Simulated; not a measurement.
**A series of single points on VCl$_{2}$O**

System: VCl$_{2}$O (Immm, 4 atoms in the cell).
Method: Kohn-Sham DFT of a periodic cell, PBE, built-in PAW, spin-polarised.

The 6 runs differ only in the geometry, by an even scaling of the cell at fixed fractional positions. The structure derives from a Materials Project entry.

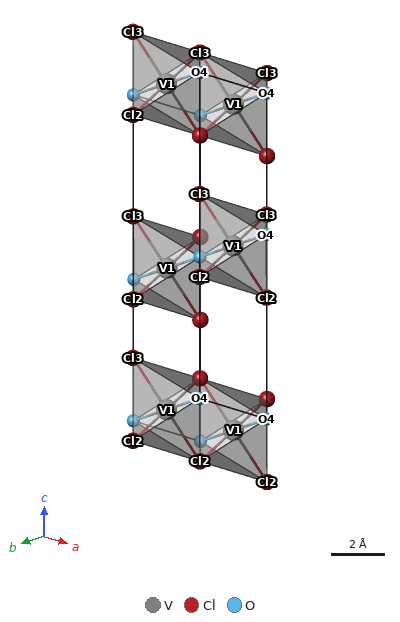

Figure 1. The structure of run 4 (polyhedral view of the cell 2 times as large as that of the calculation, set on its symmetry axes, seen at an oblique angle; polyhedra are completed across the faces of the cell; atoms are numbered from 1 in the order of the input).

## Input of run 4
```yaml
crystal:
  lattice:
    - [-1.758944, 1.82108, 6.544549]
    - [1.758944, -1.82108, 6.544549]
    - [1.758944, 1.82108, -6.544549]
  atoms:
    - { symbol: V, position: [0.5, 0.0, 0.5], spin: 2.0 }
    - { symbol: Cl, position: [0.372818, 0.372818, 0.0] }
    - { symbol: Cl, position: [0.627182, 0.627182, 0.0] }
    - { symbol: O, position: [0.0, 0.0, 0.0] }
hamiltonian:
  xc: pbe
  pseudopotentials: { kind: paw }
magnetization:
  spin_polarized: true
kpoints:
  mp_grid: { grid: [10, 10, 10] }
scf:
  occupations: { method: fermi_dirac, width: 0.05 }
output:
  forces: true
  stress: true
  eigenvalues: true
```

Command:
```bash
dft run input.yaml --threads 2 --pin off --max-ram 5120MiB --backend cpu --events-out ev --progress --plain --runs-dir out
```

Lattice vectors (Å) and fractional positions of run 4:
```
  -1.758944    1.821080    6.544549
   1.758944   -1.821080    6.544549
   1.758944    1.821080   -6.544549
V   0.500000  0.000000  0.500000
Cl  0.372818  0.372818  0.000000
Cl  0.627182  0.627182  0.000000
O   0.000000  0.000000  0.000000
```

Run 3 differs from it as follows:
```diff
-    - [-1.758944, 1.82108, 6.544549]
-    - [1.758944, -1.82108, 6.544549]
-    - [1.758944, 1.82108, -6.544549]
+    - [-1.747138651, 1.8088576183, 6.5006245289]
+    - [1.747138651, -1.8088576183, 6.5006245289]
+    - [1.747138651, 1.8088576183, -6.5006245289]
```

## Results, with one run withheld

```tsv
run	volume per atom (Å³)	free energy per atom, from the lowest run given (meV)	pressure (GPa)
1	19.706	5.76	3.22
2	20.125	0.00	1.23
3	20.544	?	?
4	20.963	2.75	−2.15
5	21.383	10.27	−3.57
6	22.221	35.51	−5.98
```

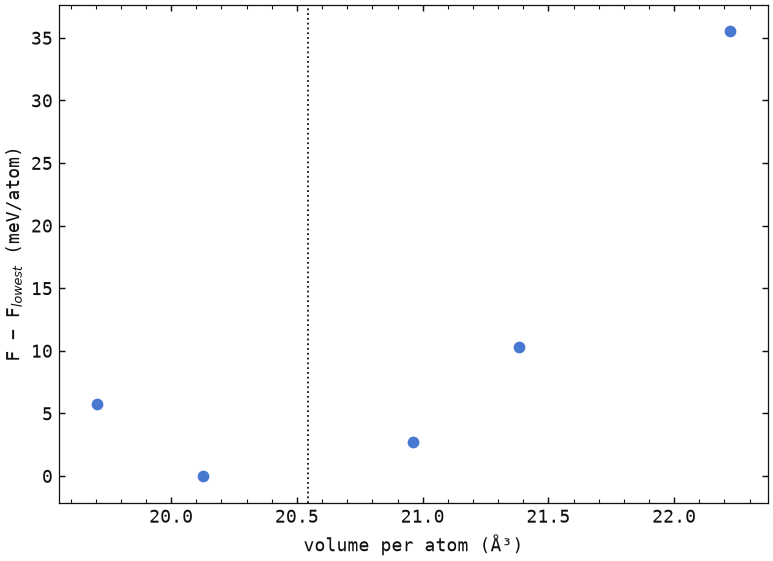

Figure 2. Free energy per atom of the runs given; the dotted line marks run 3.

Fit the runs given and predict run 3.

A cubic polynomial in V^(−2/3) (the Birch–Murnaghan form), fitted to the 5 runs given, misses them by at most 0.01 meV per atom. With x = V^(−2/3) − 0.13202 Å⁻², it reads F = 1.34 − 2547.1 x + 6.7244e+05 x² + 1.1169e+06 x³ (meV per atom). At run 3 it gives −0.83 meV per atom, and the run itself gives −0.84. The slope of the fit gives a pressure −dF/dV of −0.56 GPa there, and the run prints −0.56 GPa. The fit has its minimum at 20.408 Å³ per atom, where V d²F/dV² gives 84.9 GPa. Cell shape and fractional positions are held, so this is the stiffness under even scaling; the relaxed bulk modulus wasn't computed and can be far lower in a crystal of layers, chains or molecules like this one.

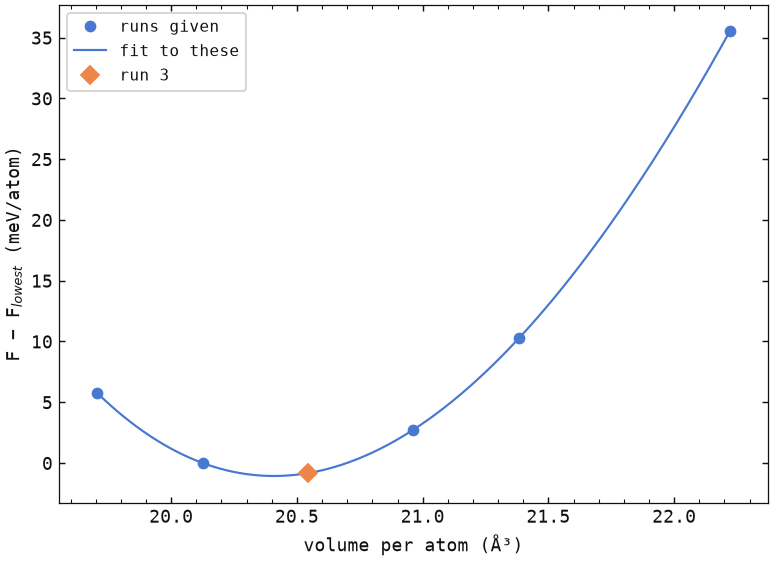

Figure 3. The fit and the withheld run.

## Output, shortened to warnings, some set-up lines, iterations and results (run 3)
```
Basis set: ecut = 420 eV, 1623 PW (Γ), FFT grids on a1+a3, a2+a3, a3, exchange–correlation on 50×48×96 points (8 copies of the dense FFT grid, shifted against one another)
Symmetry: 8 space group operations
k-points: 171 of 1000
Initial density: superposition of atomic densities (chi_scale 0.1, normalization cell, long waves kept (reshape's long-wave potential 0.11 eV rms))
[...]
SCF iter   1: F=—  HF=-5643.293616 eV  |F-HF|=—  |Δ(HF+E_count)|=         —  Δρ=3.49e-2 (↑2.85e-2 ↓3.49e-2)  dr2=2.62e0  dr2_m=4.63e-1  M=1.000 μB ∫|m|=1.377 μB  β_m=0.30  …
SCF iter   2: F=—  HF=-5643.040560 eV  |F-HF|=—  |Δ(HF+E_count)|=   2.53e-1  Δρ=2.55e-2 (↑2.13e-2 ↓2.55e-2)  dr2=1.56e0  dr2_m=2.50e-1  M=1.000 μB ∫|m|=1.383 μB  β_m=0.65  …
SCF iter   3: F=—  HF=-5642.834272 eV  |F-HF|=—  |Δ(HF+E_count)|=   2.06e-1  Δρ=1.11e-2 (↑1.11e-2 ↓8.98e-3)  dr2=4.70e-1  dr2_m=6.12e-3  M=1.000 μB ∫|m|=1.339 μB  β_m=0.58  …
SCF iter   4: F=—  HF=-5642.753938 eV  |F-HF|=—  |Δ(HF+E_count)|=   8.03e-2  Δρ=3.27e-3 (↑3.27e-3 ↓3.10e-3)  dr2=8.60e-2  dr2_m=6.40e-4  M=1.000 μB ∫|m|=1.342 μB  β_m=0.79  …
SCF iter   5: F=—  HF=-5642.765114 eV  |F-HF|=—  |Δ(HF+E_count)|=         —  Δρ=1.76e-3 (↑1.76e-3 ↓1.41e-3)  dr2=1.99e-2  dr2_m=8.01e-5  M=1.000 μB ∫|m|=1.319 μB  β_m=0.79  …
SCF iter   6: F=—  HF=-5642.766891 eV  |F-HF|=—  |Δ(HF+E_count)|=   1.78e-3  Δρ=1.07e-3 (↑1.07e-3 ↓8.88e-4)  dr2=1.08e-2  dr2_m=4.42e-5  M=1.000 μB ∫|m|=1.323 μB  β_m=0.88  …
SCF iter   7: F=—  HF=-5642.767914 eV  |F-HF|=—  |Δ(HF+E_count)|=   1.02e-3  Δρ=5.65e-4 (↑5.65e-4 ↓5.29e-4)  dr2=5.41e-3  dr2_m=2.88e-6  M=1.000 μB ∫|m|=1.320 μB  β_m=0.94  …
SCF iter   8: F=—  HF=-5642.768537 eV  |F-HF|=—  |Δ(HF+E_count)|=   6.23e-4  Δρ=1.68e-4 (↑1.68e-4 ↓1.64e-4)  dr2=3.62e-4  dr2_m=1.91e-6  M=1.000 μB ∫|m|=1.320 μB  β_m=0.97  …
SCF iter   9: F=—  HF=-5642.768568 eV  |F-HF|=—  |Δ(HF+E_count)|=   3.08e-5  Δρ=2.06e-4 (↑2.06e-4 ↓1.35e-4)  dr2=1.02e-4  dr2_m=1.18e-6  M=1.000 μB ∫|m|=1.319 μB  β_m=0.98  …
SCF iter  10: F=—  HF=-5642.768582 eV  |F-HF|=—  |Δ(HF+E_count)|=   1.43e-5  Δρ=2.64e-5 (↑2.64e-5 ↓2.56e-5)  dr2=3.65e-6  dr2_m=1.03e-8  M=1.000 μB ∫|m|=1.320 μB  β_m=0.99  …
SCF iter  11: F=—  HF=-5642.768580 eV  |F-HF|=—  |Δ(HF+E_count)|=   1.84e-6  Δρ=1.51e-5 (↑1.51e-5 ↓1.17e-5)  dr2=5.93e-7  dr2_m=4.07e-9  M=1.000 μB ∫|m|=1.320 μB  β_m=1.00  …
SCF iter  12: F=—  HF=-5642.768581 eV  |F-HF|=—  |Δ(HF+E_count)|=   3.92e-7  Δρ=5.44e-6 (↑5.44e-6 ↓4.49e-6)  dr2=5.22e-8  dr2_m=5.33e-10  M=1.000 μB ∫|m|=1.320 μB  β_m=0.89  …
SCF iter  13: F=-5642.768581 eV  HF=-5642.768581 eV  |F-HF|=1.30e-8  |Δ(HF+E_count)|=   2.51e-8  Δρ=2.79e-6 (↑2.79e-6 ↓1.77e-6)  dr2=2.15e-8  dr2_m=2.71e-10  M=1.000 μB …
SCF 1 converged in 13 iterations: F = -5642.768581 eV  dr2 = 2.15e-8
SCF converged after 13 iterations
Magnetization: 1.0000 μB (17.0000 up, 16.0000 down)
Absolute magnetization: 1.3192 μB (∫|ρ↑−ρ↓|, with the PAW one-centre terms)
Spin contamination: 0.0199 ħ² per cell (⟨S²⟩ above its minimum at these occupations)
Per-site moments (μB) at R_I (Å): [(0.7875164149224089, 0.74615376754875), (-0.009940537286175475, 0.9922865557399434), (-0.00994053728617539, 0.9922865557399434), (-0.09869036042231584, 0.74615376754875)]
Free energy (F): -5642.768581 eV
Harris-Foulkes:  -5642.768581 eV  (|F-HF|=1.30e-8)
Internal energy: -5642.756541 eV  (E = F + TS)
E sigma→0 (E₀):  -5642.762561 eV
Entropy (-TS):   -0.012039 eV (-3.010 meV/atom)
Fermi energy:    3.918923 eV
--- Per-component energies (eV) ---
  E_band       = -388.368494
  E_kinetic    = 828.541578
  E_local      = -3418.249353  (includes V_loc(G=0)·N_el)
  E_nonlocal   = 56.291307
  E_hartree    = 1434.264955
  E_xc         = -416.478797
  E_vxc        = -500.793096  (∫ρ·V_xc dr)
  E_paw        = -2586.727375  (= ΣΔE_a)
  E_vpaw       = -222.696856  (= ΣTr[D̂ρ^β])
  E_aug_tail   = 0.002855  (compensation charges beyond the density's cutoff)
  E_ewald      = -1540.401711
  E_smearing   = -0.012039  (= −TS)
  E_closure    = -0.000000  (closes the sum)
  Σ components = -5642.768581   (vs F -5642.768581, Δ=0.00e0)
--- Forces (eV/Å), atoms counted from 1 ---
  atom   1  V      0.00000000     0.00000000     0.00000000
  atom   2  Cl     0.00000000     0.00000000     0.06000379
  atom   3  Cl     0.00000000    -0.00000000    -0.06000379
  atom   4  O     -0.00000000     0.00000000     0.00000000
  max |Σ_I F_I| component: 7.10e-29 eV/Å
--- Stress (GPa, compression-positive) ---
       -0.163403       0.000000       0.000000
        0.000000      -1.444779      -0.000000
        0.000000      -0.000000      -0.061871
  P = ⅓ Tr σ = -0.5567 GPa (-5.567 kbar)
```

Cost: 6 timed runs behind this (PBE single point; inputs of 4 atoms) took 7 to 8.5 s of wall time each (median 7.4 s), on 2 threads of AMD EPYC 9B45 (Zen 5). The hosts were shared, and the program was a development build.
